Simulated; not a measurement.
# Run report: HgSe, field-gradient calculation

The run: field-gradient calculation of HgSe (F-43m, 2 atoms in the cell). Method and program: DFT, PBE, PAW with the program's default frozen-core files, scalar-relativistic, no spin polarisation.

The structure derives from an entry of the Crystallography Open Database. Its volume is 0.98 times that of the source entry. It belongs to a series of runs on one base structure; here: volume scaled by 0.98, PAW files.

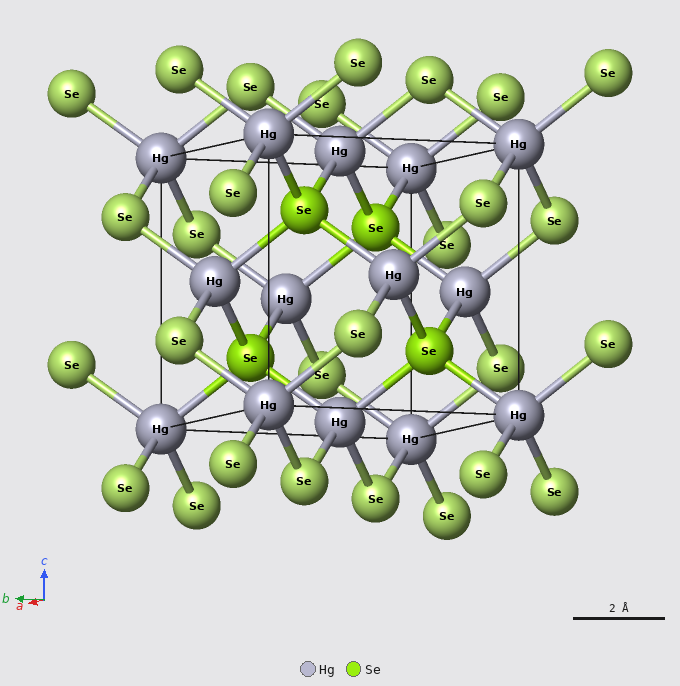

*The input geometry (ball-and-stick view of the cell 4 times as large as that of the calculation, set on its symmetry axes, seen at an oblique angle; neighbours outside the cell are drawn fainter).*

Input file:
```yaml
crystal:
  lattice:
    - [0.0, 3.0156235471, 3.0156235471]
    - [3.0156235471, 0.0, 3.0156235471]
    - [3.0156235471, 3.0156235471, 0.0]
  atoms:
    - { symbol: Hg, position: [0.0, 0.0, 0.0] }
    - { symbol: Se, position: [0.75, 0.75, 0.75] }
kpoints:
  mp_grid: { grid: [9, 9, 9] }
scf:
  occupations: { method: fermi_dirac, width: 0.02 }
hamiltonian:
  xc: pbe
  pseudopotentials: { kind: paw }
output:
  forces: true
  stress: true
  eigenvalues: true
  efg: { contact_densities: true }
  write_density: true
  write_potential: true
  elf: true
  volumetric_format: npy
```

Command:
```bash
dft run input.yaml --threads 1 --pin off --max-ram 2048MiB --backend cpu --events-out ev --progress --plain --runs-dir out
```

Output:
```
Hg: output.efg is read without spin–orbit coupling, which moves field gradients at and beside such atoms by some per cent and up to a factor of two; PAW files take it under magnetization.noncollinear and magnetization.spin_orbit
Engine: dft, x86_64-unknown-linux-gnu
Pseudopotentials: kind: paw
Pseudopotential: Hg, paw, valence charge 20, recommended cutoff 420 eV (normal), Hg.paw
Pseudopotential: Se, paw, valence charge 16, recommended cutoff 420 eV (normal), Se.paw
Functional definition: PBE
  parameter kappa = 0.804
  parameter beta = 0.06672455060314922
  exchange = pbe_x(kappa = kappa, mu = beta*pi^2/3)
  correlation = pbe_c(beta = beta)
Crystal: 2 atoms, lattice volume = 54.848 Å³
Basis set: ecut = 420 eV, 1067 PW (Γ), exchange–correlation on 60×60×60 points (8 copies of the dense FFT grid, shifted against one another)
Bands: 22, of which v1, the nominal top of the filled ones, is band 18 counted from 1 (17 counted from 0)
Symmetry: 24 space group operations
Space group: F-43m (ITA 216), of the structure as read, at distance tolerance 3.8e-5 Å
k-points: 35 of 729 (time reversal used)
Non-local potential: Hg, projectors of the file, l = 0: 3, l = 1: 2, l = 2: 2, l = 3: 1
Non-local potential: Se, projectors of the file, l = 0: 2, l = 1: 2, l = 2: 3, l = 3: 1
PAW form: soft (Blöchl's): semilocal exchange-correlation on the pseudo side does not see the compensation charge
PAW one-centre angular grid: Hg, 590 points (default); XC on 64 Gauss nodes
PAW one-centre angular grid: Se, 590 points (default); XC on 64 Gauss nodes
Initial density: superposition of atomic densities (neutral atoms: chi_scale 0, normalization atom), corrected by the library's trained network
Initial wavefunctions: pseudopotential atomic-orbital guess
Functional: x = pbe(κ = 0.804, μ = 0.2195149727645171), c = pbe(β = 0.06672455060314922)
SCF iter   1: F=—  HF=-19282.844224 eV  |F-HF|=—  |Δ(HF+E_count)|=         —  Δρ=1.23e-3  dr2=1.41e-3  ethr=1.77e-3  ⟨swp⟩=6.1  Hψ=3378  notcnv=0
preconditioner: auto → none  [insulator: Δε(μ)=0.550 eV  Ē_g=11.445 eV  σ=0.020 eV  W_gap=0.67  n_scr=14 (ndim 8)  ℏωp=21.3 eV  f_vac=0.188  D(μ)=0.09/eV (n_scr^D=0)  ε∞_Penn≈4.5]
SCF iter   2: F=—  HF=-19282.845004 eV  |F-HF|=—  |Δ(HF+E_count)|=   7.80e-4  Δρ=4.89e-4  dr2=1.31e-4  ethr=3.91e-6  ⟨swp⟩=2.0  Hψ=1505  notcnv=0
SCF iter   3: F=—  HF=-19282.845057 eV  |F-HF|=—  |Δ(HF+E_count)|=   5.28e-5  Δρ=2.40e-4  dr2=2.99e-5  ethr=3.63e-7  ⟨swp⟩=2.0  Hψ=1263  notcnv=0
SCF iter   4: F=—  HF=-19282.845096 eV  |F-HF|=—  |Δ(HF+E_count)|=   3.92e-5  Δρ=7.05e-5  dr2=2.30e-6  ethr=8.30e-8  ⟨swp⟩=2.0  Hψ=1084  notcnv=0
iter 5 did not close the SCF: its close was put off for the readings that it lacked (scf_convergence_deferred on its scf_iter line)
SCF iter   5: F=-19282.845102 eV  HF=-19282.845101 eV  |F-HF|=1.21e-7  |Δ(HF+E_count)|=   5.52e-6  Δρ=1.06e-5  dr2=4.26e-8  ethr=6.38e-9  ⟨swp⟩=2.0  Hψ=1087  notcnv=0
SCF iter   6: F=-19282.845102 eV  HF=-19282.845102 eV  |F-HF|=1.47e-8  |Δ(HF+E_count)|=   1.36e-7  Δρ=3.45e-6  dr2=4.27e-9  ethr=1.18e-10  ⟨swp⟩=5.6  Hψ=4567  notcnv=0
SCF 1 converged in 6 iterations: F = -19282.845102 eV  dr2 = 4.27e-9
  greatest PAW one-centre occupation: 1.000 electrons in one spin orbital (limit 2), on the Hg atom at site 0 (counted from 0), in its partial waves of l = 0
```

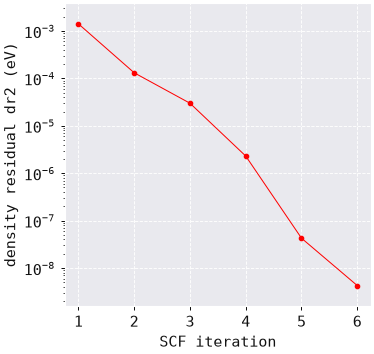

*Convergence of the self-consistent field: density residual dr2 against the SCF iteration.*

The residual falls at every step.

```
SCF converged after 6 iterations
Free energy (F): -19282.845102 eV
Harris-Foulkes:  -19282.845102 eV  (|F-HF|=1.47e-8)
Internal energy: -19282.844993 eV  (E = F + TS)
E sigma→0 (E₀):  -19282.845047 eV
Entropy (-TS):   -0.000109 eV (-0.055 meV/atom)
Fermi energy:    9.308812 eV
--- Per-component energies (eV) ---
  E_band       = -858.753859
  E_kinetic    = 723.102847
  E_local      = -5722.564042  (includes V_loc(G=0)·N_el)
  E_nonlocal   = -522.747609
  E_hartree    = 2622.966787
  E_xc         = -324.937159
  E_vxc        = -360.927029  (∫ρ·V_xc dr)
  E_paw        = -11855.569028  (= ΣΔE_a)
  E_vpaw       = -221.553422  (= ΣTr[D̂ρ^β])
  E_aug_tail   = 0.000346  (compensation charges beyond the density's cutoff)
  E_ewald      = -4203.097135
  E_smearing   = -0.000109  (= −TS)
  E_closure    = -0.000000  (closes the sum)
  Σ components = -19282.845102   (vs F -19282.845102, Δ=0.00e0)
--- Forces (eV/Å), atoms counted from 1 ---
  atom   1  Hg    -0.00000000    -0.00000000    -0.00000000
  atom   2  Se     0.00000000    -0.00000000    -0.00000000
  max |Σ_I F_I| component: 1.91e-17 eV/Å
--- Stress (GPa, compression-positive) ---
        6.299010      -0.000000      -0.000000
        0.000000       6.299010       0.000000
       -0.000000       0.000000       6.299010
  P = ⅓ Tr σ = 6.2990 GPa (62.990 kbar)
--- PAW observables at the nuclei: V_zz in 10²¹ V/m², potentials from the cell's mean, atoms counted from 1 ---
  atom   1  Hg V_zz =    +0.000000   η = 0.0000   by run symmetry: forbidden
            electrostatic potential = -16789.089047 V   contact ρ = 14129206.637922 e/Å³
  atom   2  Se V_zz =    -0.000000   η = 0.0000   by run symmetry: forbidden
            electrostatic potential = -4711.675117 V   contact ρ = 262884.338588 e/Å³
--- Band table (eV; the first three rows and the last of 35) ---
  k-point 0: bands = ["-105.2733", "-53.7453", "-53.7453", "-53.7453", "-38.2917", "-38.2917", "-38.2917", "-38.2879", "-38.2879", "-4.3554", "1.9691", "1.9691", "1.9691", "2.7584", "2.7584", "8.3930", "9.2947", "9.2947", "9.2947", "14.7607", "14.7607", "14.7607"]
  k-point 1: bands = ["-105.2733", "-53.7454", "-53.7453", "-53.7453", "-38.2917", "-38.2917", "-38.2917", "-38.2879", "-38.2879", "-4.2992", "1.9900", "1.9950", "1.9950", "2.7561", "2.7561", "7.5918", "9.1603", "9.1603", "9.8486", "14.4621", "14.9425", "14.9425"]
  k-point 2: bands = ["-105.2733", "-53.7456", "-53.7454", "-53.7454", "-38.2918", "-38.2917", "-38.2917", "-38.2879", "-38.2879", "-4.1531", "2.0563", "2.0563", "2.0920", "2.7582", "2.7582", "6.3215", "8.8429", "8.8429", "10.3269", "14.5170", "15.3069", "15.3069"]
  k-point 34: bands = ["-105.2733", "-53.7457", "-53.7457", "-53.7455", "-38.2919", "-38.2918", "-38.2917", "-38.2879", "-38.2878", "-3.6896", "2.2656", "2.3652", "2.6403", "2.7383", "3.3172", "3.9603", "6.3941", "6.9566", "12.8811", "14.2704", "15.4000", "17.1418"]
```

File v_z.tsv:
```
# z_ang	v_es[eV]	v_tot[eV]
# format = dft-planar-average/11
# xc	pbe
# density_cutoff_ev	1680
# datasets	Hg=:simpson_from_first_knot:soft	Se=:simpson_from_first_knot:soft
# lattice	0.000000000	3.015623547	3.015623547
# lattice	3.015623547	0.000000000	3.015623547
# lattice	3.015623547	3.015623547	0.000000000
# sites	2
# site	80	0.000000000	0.000000000	0.000000000
# site	34	4.523435321	4.523435321	4.523435321
0.000000	1.614096e0	-1.030320e1
0.142158	2.493838e0	-9.012321e0
0.284316	3.365949e0	-7.614854e0
0.426474	4.332016e0	-6.017782e0
0.568631	5.492426e0	-4.143122e0
0.710789	6.854541e0	-2.017794e0
0.852947	8.343969e0	2.524837e-1
0.995105	9.789502e0	2.436915e0
1.137263	1.097806e1	4.275633e0
1.279421	1.177932e1	5.567164e0
1.421579	1.224630e1	6.270194e0
1.563736	1.248984e1	6.552411e0
1.705894	1.253702e1	6.538881e0
1.848052	1.238004e1	6.180022e0
1.990210	1.194936e1	5.393106e0
2.132368	1.117839e1	4.172702e0
2.274526	1.020841e1	2.687994e0
2.416684	9.292751e0	1.221148e0
2.558841	8.558260e0	-8.712419e-2
2.700999	7.966325e0	-1.279655e0
2.843157	7.415701e0	-2.427883e0
2.985315	6.799890e0	-3.615504e0
3.127473	5.961358e0	-4.985075e0
3.269631	4.818362e0	-6.589643e0
3.411789	3.492852e0	-8.290200e0
3.553946	2.212434e0	-9.846549e0
3.696104	1.186314e0	-1.104971e1
3.838262	5.642761e-1	-1.175953e1
3.980420	4.471988e-1	-1.186690e1
4.122578	8.469535e-1	-1.134017e1
```

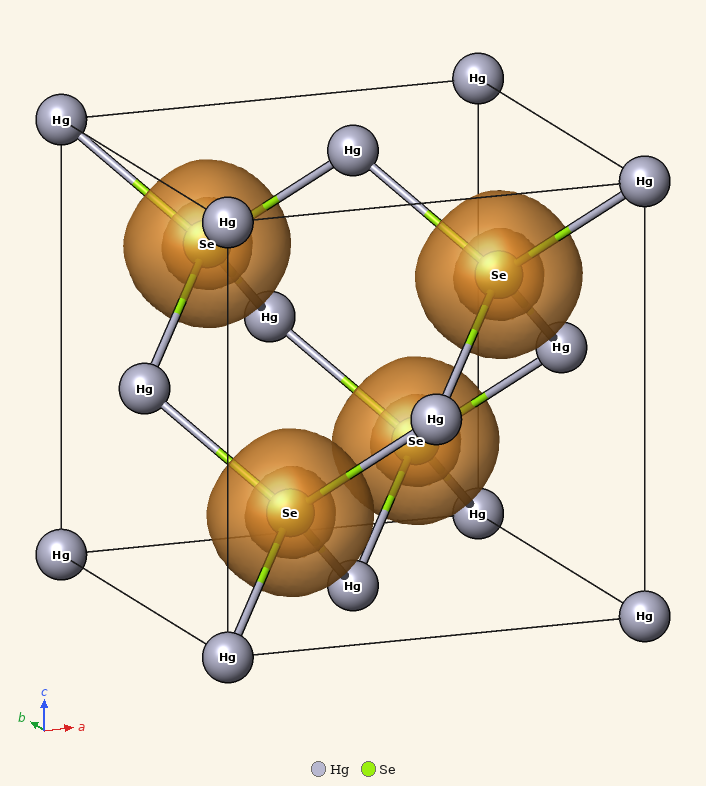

*Isosurface of the ELF at 0.7 (orange), seen slightly off an axis. Core shells and regions of very low density are left out. Sticks mark near contacts. The outline is the cell set on symmetry axes.*

Profiles from the grid: Hg–Se (2.61 Å): the ELF peaks at about 0.80 in the valence shell of Se, 0.8 Å from its nucleus, and drops to about 0.25 between the two atoms. The plotted fields are those of the smooth pseudo-waves, so they aren't physical inside the PAW spheres.

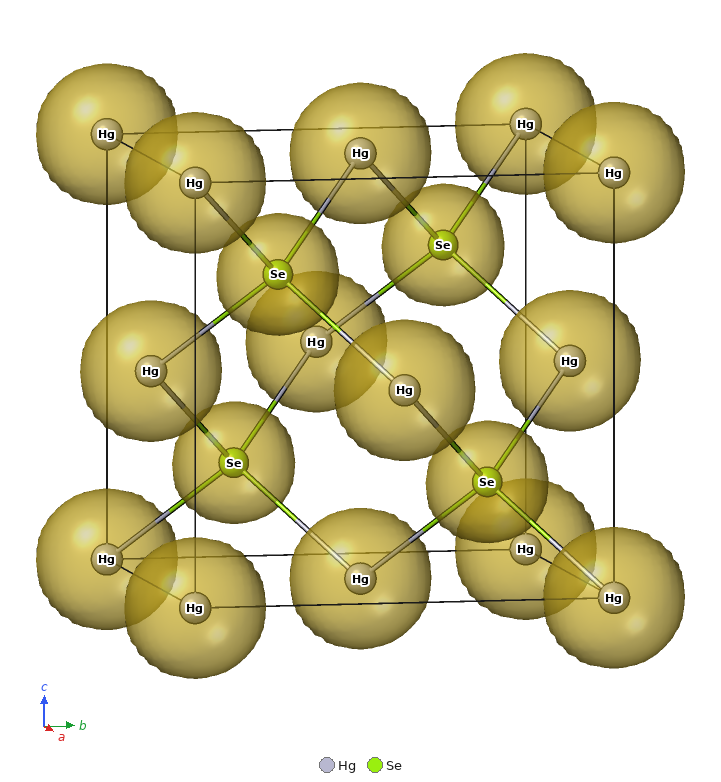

*Isosurface of the valence electron density at 0.8 e/Å³ (yellow), seen slightly off an axis. Sticks mark near contacts. The outline is the cell set on symmetry axes.*

At this value the density breaks into separate islands; it holds about 75 % of the electrons treated as valence (semicore included). It is pinched off along the Hg–Se (2.61 Å) contacts. On the grid the lowest density along these lines, outside the cores, is 0.44 e/Å³ (Hg–Se, 2.61 Å).

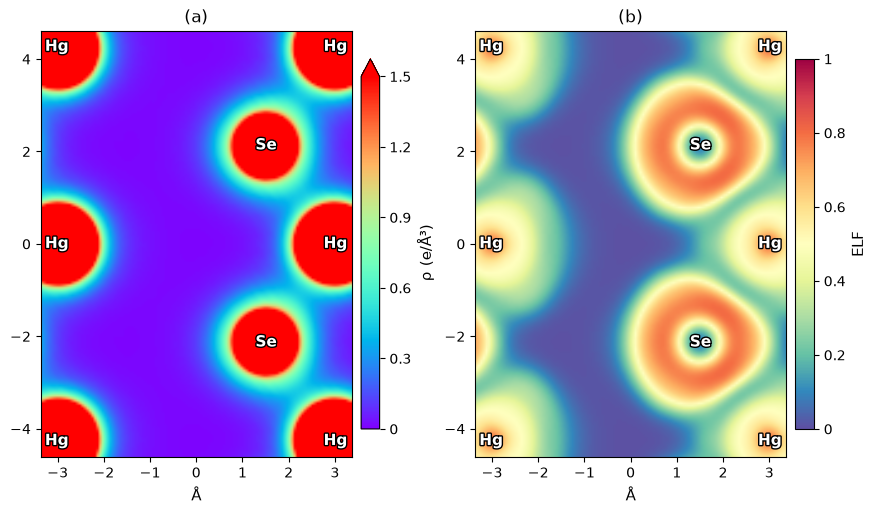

*(a) valence charge density (pseudo); (b) electron localisation function on the (011) plane of the conventional cell.*

The plane passes through Hg and Se nuclei. Hg–Se (2.61 Å): ρ is about 0.44 e/Å³ halfway; the ELF peaks at about 0.80 in the valence shell of Se, 0.8 Å from its nucleus, and drops to about 0.20 between the two atoms. Away from the nuclei the density in this plane falls to 0.008 e/Å³ at its lowest. The strong features right at Hg lie inside the PAW spheres (semicore, d or f shells) and say nothing about bonding.

Key numbers:

```csv
quantity,value
outcome,converged
space group (tolerance 0.01 Å),F-43m (216)
electrons treated,36
free energy,−19282.8451 eV
Fermi energy,9.309 eV
pressure,6.30 GPa
field gradient V_zz (10²¹ V/m²),zero at all sites
largest force (length of the vector),under 0.001 eV/Å
hardware,"1 thread of an x86-64 CPU, shared host"
wall time,7.3 s
peak memory,0.48 GiB
```

Remarks:

Warnings of the run: the field gradients leave out spin–orbit coupling. Spin–orbit coupling is left out, which matters for Hg. The cell is under a pressure of 6.3 GPa at this level, so it is not at its volume of zero pressure.
